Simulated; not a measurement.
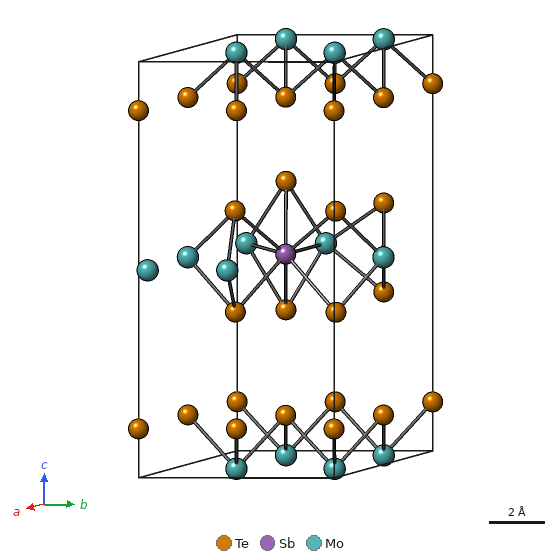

Ball-and-stick drawing of the structure, looking from a general direction. The box is the supercell; atoms on or close to its faces, edges and corners are drawn wherever they repeat. The host is Te₂Mo, in a cell of 24 sites, and the cell carries a charge of +1.

> How does this supercell depart from the perfect host?

Antimony on a molybdenum site (a substitutional impurity). It is bonded to six Te and two Mo (about 3.1 Å to Te, 2.8 Å to Mo). Some metal-metal contacts may not be counted.

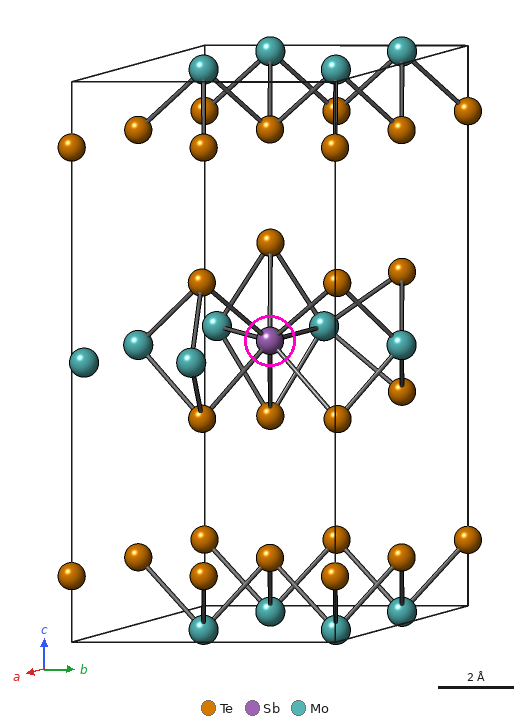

The same cell with a ring at the defect's site.

The atoms were relaxed in the host's cell with DFT PBE, scalar-relativistic, plane waves, PAW.

Run time: the PBE relaxation behind this (24 atoms in its input) took 4.1 min of wall time on 4 threads of Arm Neoverse V2, with a peak memory of 3.2 GiB. The machine was shared, and the program was a development build.
